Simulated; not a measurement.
Start from this file.

```yaml
crystal:
  lattice:
    - [4.01255, 0.00000, 0.00000]
    - [0.00000, 4.01255, 0.00000]
    - [0.00000, 0.00000, 30.27918]
  atoms:
    - { symbol: As, position: [0.99843, 0.49889, 0.38313] }
    - { symbol: Al, position: [0.49844, 0.49882, 0.42940] }
    - { symbol: As, position: [0.49837, 0.99881, 0.47841] }
    - { symbol: Al, position: [0.99837, 0.99868, 0.52313] }
    - { symbol: As, position: [0.99829, 0.49867, 0.57244] }
    - { symbol: Al, position: [0.49827, 0.49841, 0.61687] }
```

Q: Before looking at a picture, describe the arrangement of atoms.

A: The formula is AlAs. Cell content 3 Al, 3 As; Z = 3. The contacts within bonding distance build AlAs layers parallel to (001).

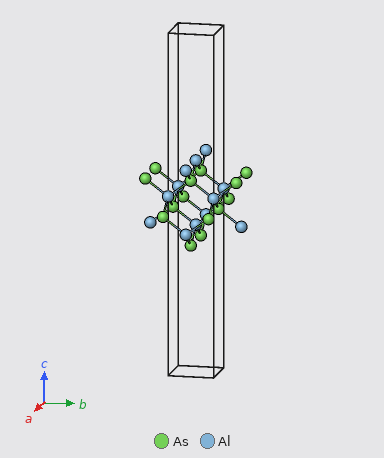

The crystal in a ball-and-stick representation, seen slightly off an axis. The wireframe shows the simulation cell. Outside the box, the atoms bonded to those within are drawn. Colours: aluminium light blue, arsenic green.

It goes back to a structure based on an entry of the Crystallography Open Database, from which a slab or single sheet was cut. Earlier steps of the study, as a rule a relaxation of our own, may have changed the cell and positions, so they can lie some per cent off the listed ones. The program was used for an electronic-structure calculation on it.

Time and hardware: the PBEsol single point behind this (6 atoms in its input) took 11 s on 4 threads of Intel Xeon 6975P-C (Granite Rapids), with a peak memory of 1.1 GiB. Command: `dft run input.yaml --threads 4 --pin off --max-ram 10240MiB --backend cpu --events-out ev --progress --plain --runs-dir out`. The host was shared with other jobs. The program was a development build.
